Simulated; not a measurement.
# Si (I4/mmm): reference runs

Reference runs on Si: the cell as given and a disturbed copy.

Everything below comes from runs of the program. Logs are shortened: lines on timing, memory, paths and dates and some standing lists are left out, and cuts for length are marked.

## Step 1: The crystal as given

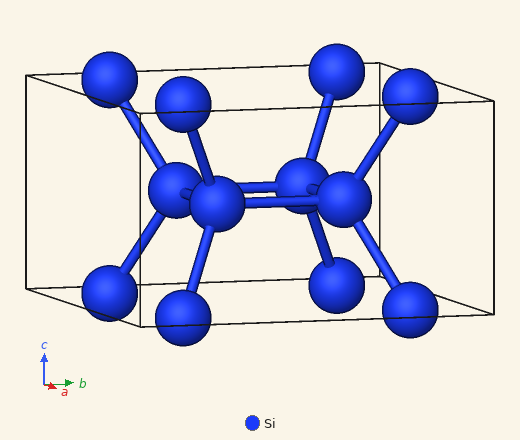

The structure, seen slightly off an axis (silicon blue).

This isn't the form of Si at room conditions, which is diamond.

## Step 2: Single point, PBE

Input file input.yaml:

```yaml
crystal:
  lattice:
    - [-3.32544429, 3.32544429, 1.92238566]
    - [3.32544429, -3.32544429, 1.92238566]
    - [3.32544429, 3.32544429, -1.92238566]
  atoms:
    - { symbol: Si, position: [0.82119894, 0.17880106, 0.0] }
    - { symbol: Si, position: [0.17880106, 0.82119894, 0.0] }
    - { symbol: Si, position: [0.82119894, 0.82119894, 0.64239788] }
    - { symbol: Si, position: [0.17880106, 0.17880106, 0.35760212] }
kpoints:
  mp_grid: { grid: [8, 8, 8] }
scf:
  occupations: { method: fermi_dirac, width: 0.05 }
hamiltonian:
  xc: pbe
  pseudopotentials: { kind: all_electron, lapw: { basis_error: 0.001 } }
output:
  forces: true
  stress: true
  eigenvalues: true
  populations: true
```

Potentials or basis: all-electron LAPW, scalar-relativistic.

Command:

```sh
$ dft run input.yaml --threads 2 --pin off --max-ram 6144MiB --backend cpu --events-out ev --progress --plain --runs-dir out
```

Output:

```text
Warning: RAYON_NUM_THREADS=2 ignored (pool sized by the plan → 2); use --threads N
Si: projections on atomic orbitals take those of the free atom 1s2 2s2 2p6 3s2 3p2, of charge +0.00 (hamiltonian.pseudopotentials.projection_atoms)
LAPW: plane waves up to 7.632 Å⁻¹, error target 1.0e-3 eV per atom; small_component_spin mean_spin; Si in spheres of 1.171 Å, 12 of its electrons in bands, Dirac shells [] (how accurate: hamiltonian.pseudopotentials.lapw.basis_error, Limitations)
Engine: dft, aarch64-unknown-linux-gnu
Pseudopotentials: kind: all_electron
Pseudopotential: Si, LAPW, valence charge 12, lapw/all_electron/scalar/gaussian/Si, Koelling and Harmon's equation, gaussian nucleus
Functional definition: PBE
  parameter kappa = 0.804
  parameter beta = 0.06672455060314922
  exchange = pbe_x(kappa = kappa, mu = beta*pi^2/3)
  correlation = pbe_c(beta = beta)
Crystal: 4 atoms, lattice volume = 85.035 Å³
Basis set: ecut = 221.93277640611436 eV, 641 PW (Γ), FFT grids on a1+a2, a2, a3, exchange–correlation at level 2
Bands: 29, of which v1, the nominal top of the filled ones, is band 24 counted from 1 (23 counted from 0)
Symmetry: 16 space group operations
Space group: I4/mmm (ITA 139), of the structure as read, at distance tolerance 4.4e-5 Å
k-points: 59 of 512
Non-local potential: Si, projectors of the file, none
Initial density: superposition of atomic densities (chi_scale 0.1, normalization cell)
Initial wavefunctions: plane waves of lowest kinetic energy (no species holds an atomic orbital)
Functional: x = pbe(κ = 0.804, μ = 0.2195149727645171), c = pbe(β = 0.06672455060314922)
iter 1 solved again at ethr=3.47e-3 eV; its pass at ethr=1.00e-1 eV (dr2=1.67e0 eV) is discarded
SCF iter   1: F=—  HF=-31569.058038 eV  |F-HF|=—  |Δ(HF+E_count)|=         —  Δρ=4.11e-2  dr2=1.67e0  ethr=3.47e-3  ⟨swp⟩=2.0  Hψ=12278  notcnv=0
preconditioner: auto → none  [insulator: Δε(μ)=0.504 eV  Ē_g=8.244 eV  σ=0.050 eV  W_gap=0.99  n_scr=16 (ndim 8)  ℏωp=16.1 eV  f_vac=0.005  D(μ)=0.00/eV (n_scr^D=0)  ε∞_Penn≈4.8]
SCF iter   2: F=—  HF=-31568.704856 eV  |F-HF|=—  |Δ(HF+E_count)|=   3.53e-1  Δρ=1.71e-2  dr2=2.34e-1  ethr=3.47e-3  ⟨swp⟩=2.8  Hψ=4788  notcnv=0
iter 3 solved again at ethr=2.97e-5 eV; its pass at ethr=4.88e-4 eV (dr2=1.43e-2 eV) is discarded
SCF iter   3: F=—  HF=-31568.667900 eV  |F-HF|=—  |Δ(HF+E_count)|=   3.70e-2  Δρ=3.03e-3  dr2=1.44e-2  ethr=2.97e-5  ⟨swp⟩=2.0  Hψ=8315  notcnv=0
SCF iter   4: F=—  HF=-31568.664256 eV  |F-HF|=—  |Δ(HF+E_count)|=         —  Δρ=7.06e-4  dr2=3.39e-4  ethr=2.97e-5  ⟨swp⟩=3.0  Hψ=4978  notcnv=0
the basis was enlarged: its passes take 474.3 KiB over the memory plan, 2 of 2 planned eigensolver slots
SCF iter   5: F=—  HF=-31568.664332 eV  |F-HF|=—  |Δ(HF+E_count)|=   7.51e-5  Δρ=8.48e-5  dr2=5.46e-6  ethr=7.05e-7  ⟨swp⟩=3.0  Hψ=4822  notcnv=0
SCF iter   6: F=—  HF=-31568.664339 eV  |F-HF|=—  |Δ(HF+E_count)|=   7.61e-6  Δρ=1.62e-5  dr2=1.97e-7  ethr=1.14e-8  ⟨swp⟩=3.1  Hψ=4882  notcnv=0
SCF iter   7: F=-31568.664340 eV  HF=-31568.664340 eV  |F-HF|=6.04e-9  |Δ(HF+E_count)|=   5.71e-7  Δρ=2.63e-6  dr2=6.25e-9  ethr=4.11e-10  ⟨swp⟩=3.1  Hψ=4918  notcnv=0
SCF 1 converged in 7 iterations: F = -31568.664340 eV  dr2 = 6.25e-9
SCF converged after 7 iterations
Free energy (F): -31568.664340 eV
Harris-Foulkes:  -31568.664340 eV  (|F-HF|=6.04e-9)
Internal energy: -31568.664061 eV  (E = F + TS)
E sigma→0 (E₀):  -31568.664200 eV
Entropy (-TS):   -0.000279 eV (-0.070 meV/atom)
Fermi energy:    7.113794 eV
--- Per-component energies (eV) ---
  E_band       = -2980.382822
  E_kinetic    = 31658.925561
  E_xc         = -2272.016544
  E_electrostatic = -60955.573078  (all electrons and nuclei)
  E_smearing   = -0.000279  (= −TS)
  E_closure    = 0.000000  (closes the sum)
  E_atoms      = -31547.427532  (free atoms, spherical and without spin; not in F)
  Σ components = -31568.664340   (vs F -31568.664340, Δ=0.00e0)
  Basis errors (estimates in eV, not in F): energy 4.7e-4 per atom: plane waves 4.4e-4 (2.6e-4 summed), levels above the bands 3.3e-30, relativity 9.4e-9, radial functions 3.1e-5, core shells 3.1e-13; eigenvalues (radial functions only) 6.5e-7; not estimated: angular momenta, meshes, grids; target (lapw.basis_error) 1.0e-3; muffin-tin radii Si 1.171 Å
--- Forces (eV/Å), atoms counted from 1 ---
  atom   1  Si    -0.00616281     0.00616281     0.00000000
  atom   2  Si     0.00616281    -0.00616281     0.00000000
  atom   3  Si     0.00616281     0.00616281     0.00000000
  atom   4  Si    -0.00616281    -0.00616281     0.00000000
  max |Σ_I F_I| component: 1.56e-17 eV/Å
--- Stress (GPa, compression-positive) ---
        1.349273       0.000000       0.000000
        0.000000       1.349273      -0.000000
        0.000000      -0.000000       1.341950
  P = ⅓ Tr σ = 1.3468 GPa (13.468 kbar)
--- Band table (eV; the first three rows and the last of 59) ---
  k-point 0: bands = ["-127.0026", "-126.9994", "-126.9969", "-126.9969", "-83.0472", "-83.0448", "-83.0448", "-83.0437", "-83.0394", "-83.0394", "-83.0330", "-83.0294", "-83.0257", "-83.0257", "-83.0200", "-83.0179", "-5.0613", "-0.8419", "1.4169", "1.4169", "3.2327", "5.4935", "5.4935", "6.4271", "8.4110", "8.5791", "8.5791", "9.2954", "9.2954"]
  k-point 1: bands = ["-127.0025", "-126.9995", "-126.9969", "-126.9968", "-83.0475", "-83.0453", "-83.0444", "-83.0430", "-83.0394", "-83.0394", "-83.0331", "-83.0300", "-83.0257", "-83.0253", "-83.0199", "-83.0180", "-4.9754", "-1.1912", "1.4400", "1.4840", "3.6613", "5.3969", "5.4735", "5.9294", "8.1833", "8.6809", "9.0933", "9.1882", "9.3471"]
  k-point 2: bands = ["-127.0023", "-127.0000", "-126.9969", "-126.9966", "-83.0480", "-83.0459", "-83.0436", "-83.0420", "-83.0394", "-83.0394", "-83.0336", "-83.0312", "-83.0256", "-83.0247", "-83.0197", "-83.0182", "-4.7241", "-1.9360", "1.5210", "1.6705", "4.4950", "5.1062", "5.2014", "5.4265", "7.8180", "8.9768", "9.0642", "9.3914", "10.4547"]
  k-point 58: bands = ["-127.0010", "-127.0010", "-126.9985", "-126.9953", "-83.0498", "-83.0446", "-83.0446", "-83.0404", "-83.0383", "-83.0356", "-83.0351", "-83.0320", "-83.0320", "-83.0209", "-83.0190", "-83.0190", "-2.8629", "-2.8629", "-2.1628", "1.9927", "4.0477", "6.7580", "6.9878", "6.9878", "7.3768", "10.1889", "10.4657", "11.0036", "11.4703"]
--- Löwdin populations: 4 sites ---
  site symbol       q [e]
     0     Si     13.9595
     1     Si     13.9595
     2     Si     13.9595
     3     Si     13.9595
  spilling = 0.002894 (of n_electrons = 56.000000)
```

Run time: 15 s. Hardware: 2 threads of Arm Neoverse V1, shared host; peak memory 0.38 GiB.

What came out:

```
Free energy            : -31568.6643 eV
Pressure               : 1.3 GPa
Largest force          : 0.009 eV/Å
Band gap on the k mesh : 0.26 eV, indirect (least direct gap 0.39 eV)
```

Forces on the atoms (eV/Å):
```
Si  -0.006  0.006  0.000
Si   0.006 -0.006  0.000
Si   0.006  0.006  0.000
Si  -0.006 -0.006  0.000
```

Levels at points of the mesh, in eV from the valence-band top:
| k point | band 20 | band 21 | band 22 | band 23 | band 24 | band 25 | band 26 | band 27 | band 28 | band 29 |
| --- | --- | --- | --- | --- | --- | --- | --- | --- | --- | --- |
| (0.00, 0.00, 0.00) | -5.57 | -3.76 | -1.49 | -1.49 | -0.56 | 1.42 | 1.59 | 1.59 | 2.31 | 2.31 |
| (0.00, 0.00, -0.50) | -4.95 | -2.84 | -2.01 | -1.88 | -1.62 | 1.63 | 1.91 | 1.97 | 3.98 | 4.31 |
| (0.00, -0.50, 0.00) | -6.14 | -4.34 | -3.48 | -2.38 | -1.43 | 0.85 | 2.38 | 3.05 | 3.50 | 4.17 |
| (-0.50, -0.50, -0.50) | -5.00 | -2.94 | -0.23 | 0.00 | 0.00 | 0.39 | 3.20 | 3.48 | 4.02 | 4.48 |

A k mesh can miss the band edges.

## Step 3: Equation of state, PBE

Potentials or basis: all-electron LAPW, scalar-relativistic.

No new run: the results of the series are fitted here.

What came out:

```
Equilibrium volume                        : 21.60 Å³/atom
Bulk modulus at fixed shape and positions : 82 GPa
Pressure derivative of the bulk modulus   : 4.2
```

Energy against volume, from the lowest point:
```
volume (Å³/atom)  energy (meV/atom)
          19.983              35.24
          20.409              18.42
          20.834               7.31
          21.259               1.35
          21.684               0.00
          22.109               2.89
          22.534               9.54
```

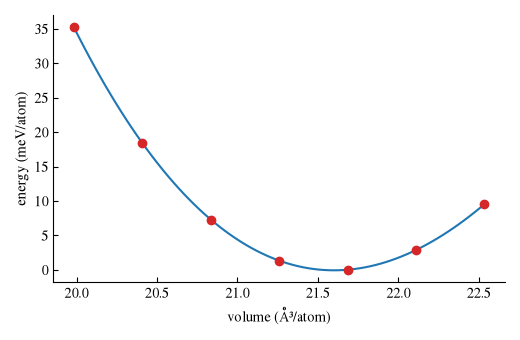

Energy against volume with the fitted curve.

Caveat: the cell was scaled at fixed shape and fractional positions, which overstates the stiffness of a crystal with free parameters, most of all of layers and chains.

## Step 4: Single point, PBE (atoms moved at random, drawn with an rms of 0.05 Å)

Input file input.yaml:

```yaml
crystal:
  lattice:
    - [-3.32544429, 3.32544429, 1.92238566]
    - [3.32544429, -3.32544429, 1.92238566]
    - [3.32544429, 3.32544429, -1.92238566]
  atoms:
    - { symbol: Si, position: [0.81903, 0.173803, 0.002409] }
    - { symbol: Si, position: [0.156219, 0.814171, -0.004246] }
    - { symbol: Si, position: [0.831496, 0.830584, 0.65557] }
    - { symbol: Si, position: [0.18395, 0.190393, 0.356093] }
kpoints:
  mp_grid: { grid: [8, 8, 8] }
scf:
  occupations: { method: fermi_dirac, width: 0.05 }
hamiltonian:
  xc: pbe
  pseudopotentials: { kind: all_electron, lapw: { basis_error: 0.001 } }
output:
  forces: true
  stress: true
  eigenvalues: true
  populations: true
```

Command:

```sh
$ dft run input.yaml --threads 2 --pin off --max-ram 6144MiB --backend cpu --events-out ev --progress --plain --runs-dir out
```

It took 2.4 min on 2 threads of Arm Neoverse V1, shared host; peak memory 0.89 GiB.

The run converged. Its results:

* Free energy: -31568.5405 eV
* Pressure: 2.1 GPa
* Largest force: 1.609 eV/Å
* Band gap on the k mesh: none (metal or under the smearing width)

Forces on the atoms (eV/Å):
```
Si   0.698 -0.759 -0.250
Si  -0.501  1.494  0.324
Si  -0.604 -1.405  0.201
Si   0.407  0.670 -0.275
```

Stress tensor (GPa, compression positive):
```
 2.10  0.12  0.59
 0.12  5.53 -0.16
 0.59 -0.16 -1.21
```

Levels at points of the mesh, in eV from the Fermi level:
```tsv
k point	band 21	band 22	band 23	band 24	band 25	band 26	band 27	band 28
(0.00, 0.00, 0.00)	-4.09	-1.33	-1.22	-0.84	1.04	1.70	1.73	2.45
(0.00, 0.00, -0.50)	-2.93	-1.96	-1.79	-1.38	1.66	1.80	2.13	3.79
(0.00, -0.50, 0.00)	-4.41	-3.69	-2.50	-1.39	0.98	2.38	2.59	3.13
(0.00, -0.50, -0.50)	-4.40	-3.57	-2.50	-1.53	0.93	2.31	2.82	3.20
(-0.50, 0.00, 0.00)	-4.41	-3.58	-2.50	-1.51	0.93	2.32	2.86	3.19
(-0.50, 0.00, -0.50)	-4.47	-3.79	-2.45	-1.31	0.87	2.48	2.76	3.12
(-0.50, -0.50, 0.00)	-2.91	-1.93	-1.77	-1.44	1.70	1.81	2.08	3.80
(-0.50, -0.50, -0.50)	-2.86	-0.34	-0.11	0.11	0.52	3.16	3.74	4.16
```

## Step 5: The runs side by side

| task | cell | cutoff (eV) | gap on the mesh (eV) | pressure (GPa) | largest force (eV/Å) |
| --- | --- | --- | --- | --- | --- |
| single point | as given | 222 | 0.26 | 1.3 | 0.01 |
| equation of state | as given | - | - | - | - |
| single point | atoms moved at random, drawn with an rms of 0.05 Å | 246 | none | 2.1 | 1.61 |

Alike in all rows: level PBE; potentials or basis all-electron LAPW, scalar-relativistic; no spin polarisation; k mesh 8 × 8 × 8; smearing fermi-dirac 0.05 eV; basis error allowed 0.001 eV/atom.

Caveats: the cell was scaled at fixed shape and fractional positions, which overstates the stiffness of a crystal with free parameters, most of all of layers and chains (some runs).

Compare energies only between runs with the same functional and basis.
